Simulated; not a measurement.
## Run report: WSi₂, geometry relaxation (part 2 of 2)

WSi₂ (I4/mmm, 6 atoms in the cell); DFT r2SCAN, scalar-relativistic, plane waves, PAW, no spin polarisation; cutoff 500 eV, 12×12×6 k-mesh, Gaussian smearing of 0.1 eV. The structure derives from an entry of the Crystallography Open Database. It belongs to a series of runs on one base structure; here: uniaxial strain along c, a, b and atoms relaxed: -1.5 %.

Geometry of the input (Å; fractional positions):
```
3.2233  0.0000  0.0000
0.0000  3.2233  0.0000
0.0000  0.0000  7.6875
Si 0.0000  0.0000  0.3348
Si 0.5000  0.5000  0.1652
Si 0.5000  0.5000  0.8348
Si 0.0000  0.0000  0.6652
W  0.0000  0.0000  0.0000
W  0.5000  0.5000  0.5000
```

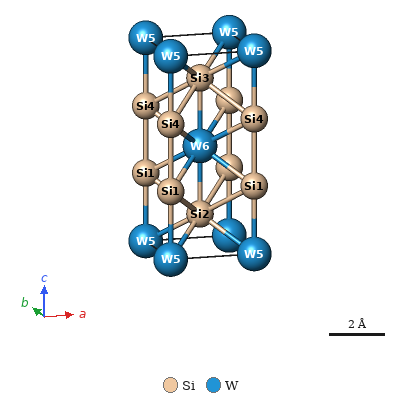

*The geometry at step 2 of the log (ball-and-stick view of the cell of the calculation, seen slightly off an axis; atoms are numbered from 1 in the order of the input).*

## The program's output, continued
```
relax step   3: F+E_penalty+E_count = -23352.70328249 eV  Δ(F+E_penalty+E_count) = -5.923e-5 eV  max|allowed force component| = 5.137e-3 eV/Å  Δτ_max = 0.0001 Å  P = +2.919 GPa  Ω = 79.700 Å³  energy of the carried Pulay correction = +4.133e-5 eV  fix = [c, alpha, beta, gamma]  reactions: c +8.732 GPa  (4 SCF iters, dr2 threshold 2.18e-7 eV, accepted)
Initial wavefunctions: pseudopotential atomic-orbital guess (no wavefunctions were taken with the density)
iter 1 solved again at ethr=8.35e-8 eV; its pass at ethr=3.10e-3 eV (dr2=3.67e-5 eV) is discarded
SCF iter   1: F=—  HF=-23352.703237 eV  |F-HF|=—  |Δ(HF+E_count)|=         —  Δρ=5.32e-6  dr2=7.54e-9  dr2_τ=3.06e-8  ethr=8.35e-8  ⟨swp⟩=3.4  Hψ=23983  notcnv=0
eigensolver tolerance schedule: the retry pair's looser diagonalisation over-reported the residual by 4871.00 of it (diagonalisation noise at 0.15 of the residual, at the tolerance the schedule requests for it); recorded, not acted on — ethr = c·dr2/N_el stays at c = 1.0e-1
preconditioner: auto → Kerker (q_TF=auto, 2.471 Å⁻¹)  [metal: Δε(μ)=0.019 eV  Ē_g=8.184 eV  σ=0.100 eV  W_gap=0.11  n_scr=18 (ndim 8)  ℏωp=22.0 eV  f_vac=0.000  D(μ)=0.69/eV (n_scr^D=2)]
SCF iter   2: F=—  HF=-23352.703237 eV  |F-HF|=—  |Δ(HF+E_count)|=   5.82e-7  Δρ=2.80e-6  dr2=2.83e-9  dr2_τ=1.01e-9  ethr=1.71e-11  ⟨swp⟩=3.0  Hψ=6813  notcnv=0
SCF iter   3: F=—  HF=-23352.703237 eV  |F-HF|=—  |Δ(HF+E_count)|=   1.68e-9  Δρ=4.21e-7  dr2=1.54e-10  dr2_τ=5.23e-11  ethr=6.44e-12  ⟨swp⟩=2.0  Hψ=4690  notcnv=0
SCF iter   4: F=—  HF=-23352.703237 eV  |F-HF|=—  |Δ(HF+E_count)|=  1.35e-10  Δρ=1.59e-7  dr2=2.17e-11  dr2_τ=6.18e-12  ethr=1.00e-12  ⟨swp⟩=2.9  Hψ=5827  notcnv=0
SCF iter   5: F=-23352.703237 eV  HF=-23352.703237 eV  |F-HF|=1.09e-11  |Δ(HF+E_count)|=  7.28e-12  Δρ=6.05e-8  dr2=1.59e-12  dr2_τ=2.13e-13  ethr=1.00e-12  ⟨swp⟩=6.9  Hψ=14872  notcnv=0
SCF 4 converged in 5 iterations: F = -23352.703237 eV  dr2 = 1.59e-12
relax step   4: F+E_penalty+E_count = -23352.70323730 eV  Δ(F+E_penalty+E_count) = +4.519e-5 eV  max|allowed force component| = 5.124e-3 eV/Å  Δτ_max = 0.0000 Å  P = +2.919 GPa  Ω = 79.700 Å³  fix = [c, alpha, beta, gamma]  reactions: c +8.730 GPa  stress off target by 1.40e-2 GPa on what of the cell is left free  SCF on the basis re-selected at this cell (its energy is not comparable with the rows above)  (5 SCF iters)
basis re-selected at this cell: Δ(F+E_penalty+E_count) = +4.519e-5 eV, ΔP = -0.000 GPa vs the last step (what re-selecting the basis moved, of the pressure what is left beyond the Pulay correction that the steps carried, after the strain that the cell walked since its last selection, with what the two solves' SCF thresholds leave and, on support functions, any second-order correction that the steps lacked; it is no measure of the basis error at this ecutwfc). This SCF's stress stands 1.40e-2 GPa from its target on what of the cell is left free (relax.cell.stress_tol is 1.50e-2 GPa) and its largest allowed force component is 5.12e-3 eV/Å (relax.f_tol is 8.00e-3 eV/Å): within both
SCF converged after 5 iterations
Free energy (F): -23352.703237 eV
Harris-Foulkes:  -23352.703237 eV  (|F-HF|=1.09e-11)
Internal energy: -23352.699792 eV  (E = F + TS)
E sigma→0 (E₀):  -23352.701515 eV
Entropy (-TS):   -0.003445 eV (-0.574 meV/atom)
Fermi energy:    16.956342 eV
--- Per-component energies (eV) ---
  E_band       = -182.113703
  E_kinetic    = 1087.807791
  E_local      = -1868.233406  (includes V_loc(G=0)·N_el)
  E_nonlocal   = 98.901773
  E_hartree    = 738.516028
  E_xc         = -714.478353
  E_vxc        = -735.526608  (∫ρ·V_xc dr)
  E_paw        = -19265.337740  (= ΣΔE_a)
  E_vpaw       = -278.234195  (= ΣTr[D̂ρ^β])
  E_aug_tail   = -0.000089  (compensation charges beyond the density's cutoff)
  E_vtau       = 36.138972  (kinetic-family band-sum trace: ∫τ·v_τ [+ j·A + Jᵃ·Aᵃ] dr)
  E_ewald      = -3428.394167
  E_core_change = -1.481630  (= ΣΔE_core)
  E_smearing   = -0.003445  (= −TS)
  E_closure    = -0.000000  (closes the sum)
  Σ components = -23352.703237   (vs F -23352.703237, Δ=0.00e0)
--- Forces (eV/Å), atoms counted from 1 ---
  atom   1  Si    -0.00000000     0.00000000    -0.00512364
  atom   2  Si    -0.00000000    -0.00000000     0.00512364
  atom   3  Si    -0.00000000     0.00000000    -0.00512364
  atom   4  Si    -0.00000000    -0.00000000     0.00512364
  atom   5  W      0.00000000     0.00000000     0.00000000
  atom   6  W     -0.00000000    -0.00000000    -0.00000000
  max |Σ_I F_I| component: 1.39e-17 eV/Å
--- Stress (GPa, compression-positive) ---
        0.014007      -0.000000       0.000000
        0.000000       0.014007       0.000000
        0.000000       0.000000       8.729781
  P = ⅓ Tr σ = 2.9193 GPa (29.193 kbar)
--- Band table (eV; the first three rows and the last of 112) ---
  k-point 0: bands = ["-58.6605", "-58.6602", "-22.3643", "-22.3403", "-22.3249", "-22.3249", "-22.3231", "-22.3231", "2.0190", "4.5796", "5.2659", "9.7163", "12.9416", "13.4273", "13.5586", "13.8020", "13.8020", "14.2142", "15.8944", "15.8944", "16.4558", "16.4558", "17.4782", "17.6944", "19.9827", "20.0799", "20.0799", "20.0804"]
  k-point 1: bands = ["-58.6604", "-58.6602", "-22.3627", "-22.3419", "-22.3248", "-22.3248", "-22.3232", "-22.3232", "2.1068", "4.0386", "5.8855", "9.3944", "12.9767", "13.5092", "13.7099", "13.8715", "13.8715", "14.2946", "15.4385", "15.4385", "16.9887", "16.9887", "17.4920", "17.6792", "19.5083", "19.8618", "19.8618", "20.2499"]
  k-point 2: bands = ["-58.6604", "-58.6603", "-22.3583", "-22.3463", "-22.3245", "-22.3245", "-22.3236", "-22.3236", "2.3671", "3.3591", "6.7976", "8.6471", "13.0763", "13.3817", "14.0785", "14.0785", "14.2492", "14.4765", "14.8789", "14.8789", "17.5302", "17.6382", "17.7707", "17.7707", "18.9260", "19.3050", "19.3050", "19.7732"]
  k-point 111: bands = ["-58.6437", "-58.6437", "-22.5217", "-22.5217", "-22.5217", "-22.5217", "-22.2989", "-22.2989", "6.8820", "6.8820", "9.9015", "9.9015", "9.9015", "9.9015", "9.9093", "9.9093", "13.7984", "13.7984", "14.3670", "14.3670", "14.3670", "14.3670", "17.4176", "17.4176", "20.2141", "20.2141", "20.8634", "20.8634"]
--- Relaxed structure (3 steps of the walk, 3 accepted, 1 SCFs on fresh bases) ---
  F+E_penalty+E_count = -23352.70323730 eV   max|allowed force component| = 5.124e-3 eV/Å   (the final SCF, on the basis selected at the relaxed cell)
  cell:  # Å, volume = 79.6997 Å³
    - [3.219840414238047, 9.590840730672544e-99, 0.0]
    - [9.590840730672544e-99, 3.219840414238047, 0.0]
    - [0.0, 0.0, 7.6875469528]
  atoms:
    - { symbol: Si, position: [6.223916364229512e-37, -3.054936363499605e-151, 0.33467048295229923] }
    - { symbol: Si, position: [0.5, 0.5, 0.16532951704770088] }
    - { symbol: Si, position: [0.5, 0.5, 0.8346704829522991] }
    - { symbol: Si, position: [9.724869319108612e-37, -1.1669843182930336e-37, 0.665329517047701] }
    - { symbol: W, position: [-2.878561318456149e-36, 1.221974545399842e-150, -5.876398648046687e-22] }
    - { symbol: W, position: [0.5, 0.5, 0.5] }
```

## Trajectory as extended XYZ (Å, eV, eV/Å), 4 frames, from step=1 to step=4
```
6
Lattice="3.2233 0.0000 0.0000 0.0000 3.2233 0.0000 0.0000 0.0000 7.6875" Properties=species:S:1:pos:R:3:forces:R:3 step=1 energy=-23352.70285 pressure_GPa=2.44
Si    0.0000    0.0000    2.5740    0.0000   0.0000  -0.0269
Si    1.6117    1.6117    1.2698    0.0000   0.0000   0.0269
Si    1.6117    1.6117    6.4178    0.0000   0.0000  -0.0269
Si    0.0000    0.0000    5.1136    0.0000   0.0000   0.0269
W     0.0000    0.0000    0.0000    0.0000   0.0000   0.0000
W     1.6117    1.6117    3.8438    0.0000   0.0000   0.0000
6
Lattice="3.2183 0.0000 0.0000 0.0000 3.2183 0.0000 0.0000 0.0000 7.6875" Properties=species:S:1:pos:R:3:forces:R:3 step=2 energy=-23352.70322 pressure_GPa=3.15
Si    0.0000    0.0000    2.5729    0.0000   0.0000  -0.0108
Si    1.6091    1.6091    1.2709    0.0000   0.0000   0.0108
Si    1.6091    1.6091    6.4167    0.0000   0.0000  -0.0108
Si    0.0000    0.0000    5.1146    0.0000   0.0000   0.0108
W     0.0000    0.0000    0.0000    0.0000   0.0000   0.0000
W     1.6091    1.6091    3.8438    0.0000   0.0000   0.0000
6
Lattice="3.2198 0.0000 0.0000 0.0000 3.2198 0.0000 0.0000 0.0000 7.6875" Properties=species:S:1:pos:R:3:forces:R:3 step=3 energy=-23352.70328 pressure_GPa=2.92
Si    0.0000    0.0000    2.5728    0.0000   0.0000  -0.0051
Si    1.6099    1.6099    1.2710    0.0000   0.0000   0.0051
Si    1.6099    1.6099    6.4166    0.0000   0.0000  -0.0051
Si    0.0000    0.0000    5.1148    0.0000   0.0000   0.0051
W     0.0000    0.0000    0.0000    0.0000   0.0000   0.0000
W     1.6099    1.6099    3.8438    0.0000   0.0000   0.0000
6
Lattice="3.2198 0.0000 0.0000 0.0000 3.2198 0.0000 0.0000 0.0000 7.6875" Properties=species:S:1:pos:R:3:forces:R:3 step=4 energy=-23352.70324 pressure_GPa=2.92
Si    0.0000    0.0000    2.5728    0.0000   0.0000  -0.0051
Si    1.6099    1.6099    1.2710    0.0000   0.0000   0.0051
Si    1.6099    1.6099    6.4166    0.0000   0.0000  -0.0051
Si    0.0000    0.0000    5.1148    0.0000   0.0000   0.0051
W     0.0000    0.0000    0.0000    0.0000   0.0000   0.0000
W     1.6099    1.6099    3.8438    0.0000   0.0000   0.0000
```

## Key numbers

```json
{"quantity": "outcome", "value": "converged"}
{"quantity": "space group (tolerance 0.01 Å)", "value": "I4/mmm (139)"}
{"quantity": "electrons treated", "value": "44"}
{"quantity": "free energy", "value": "−23352.7032 eV"}
{"quantity": "Fermi energy", "value": "16.956 eV"}
{"quantity": "gap on the k-point mesh", "value": "none (metallic)"}
{"quantity": "pressure", "value": "2.92 GPa"}
{"quantity": "final volume", "value": "79.70 Å³"}
{"quantity": "largest force (length of the vector) at the end", "value": "0.005 eV/Å"}
{"quantity": "final cell", "value": "a = 3.220 Å, b = 3.220 Å, c = 7.688 Å, α = 90.00°, β = 90.00°, γ = 90.00°"}
{"quantity": "hardware", "value": "1 thread of Intel Xeon @ 2.50GHz (Skylake/Cascade Lake), 189 GiB of memory available, shared host"}
{"quantity": "wall time", "value": "3.8 min"}
{"quantity": "peak memory", "value": "0.71 GiB"}
```

## Notes

Spin–orbit coupling is left out, which matters for W.
